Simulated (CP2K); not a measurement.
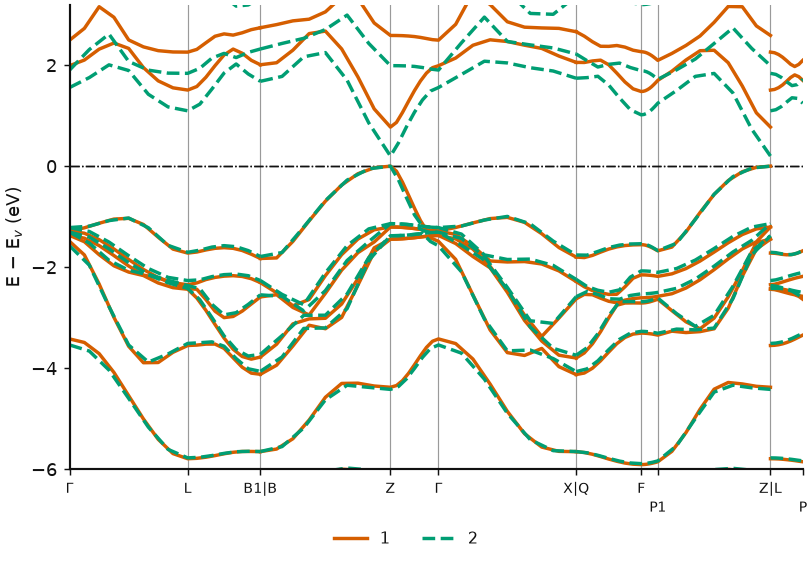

Band structures of InSe, space group R3m, 4 atoms in the primitive cell (a = 4.000 Å, c = 25.320 Å (hexagonal axes)), by two methods on the same cell. Each is counted from its own valence-band top.

> Which curve is which? The methods: r2SCAN, LDA.

1 is r2SCAN; 2 is LDA. r2SCAN gives a gap of 0.77 eV along the path and LDA gives a gap of 0.20 eV along the path.

Settings. r2SCAN: POTENTIAL_UZH In GTH-SCAN-q13, Se GTH-SCAN-q6; TZVP-MOLOPT-SCAN-GTH basis, no spin polarisation, no spin-orbit coupling, 8×8×8 k mesh, Fermi-Dirac smearing of 0.05 eV (CP2K 2026.2). LDA: GTH_POTENTIALS In GTH-PADE-q13, Se GTH-PADE-q6; TZVP-MOLOPT-PBE-GTH basis, no spin polarisation, no spin-orbit coupling, 8×8×8 k mesh, Fermi-Dirac smearing of 0.05 eV (CP2K 2026.2).

In reduced coordinates of the cell that was run, L is (0.5, 0, 0), B1 is (0.5, 0.179, −0.179), B is (0.821, 0.5, 0.179), Z is (0.5, 0.5, 0.5), X is (0.34, 0, −0.34), Q is (0.66, 0.34, 0), F is (0.5, 0.5, 0), P1 is (0.66, 0.66, 0.179) and P is (0.821, 0.34, 0.34). The basis of atomic orbitals isn't converged, which shifts gaps and empty levels. Spin-orbit coupling is left out, which matters for In and Se. LDA, GGA and most meta-GGA functionals understate gaps.

Wall times with 4 atoms in the input: LDA band structure, 55 s; r2SCAN band structure, 2.3 min. They ran on 4 MPI ranks of Arm Neoverse V2. Launch command: `OMP_NUM_THREADS=1 mpirun -n 4 cp2k.psmp -i inse_bands.inp -o inse_bands.out`. This isn't a like-for-like benchmark. The hosts were shared, so the times are rough.
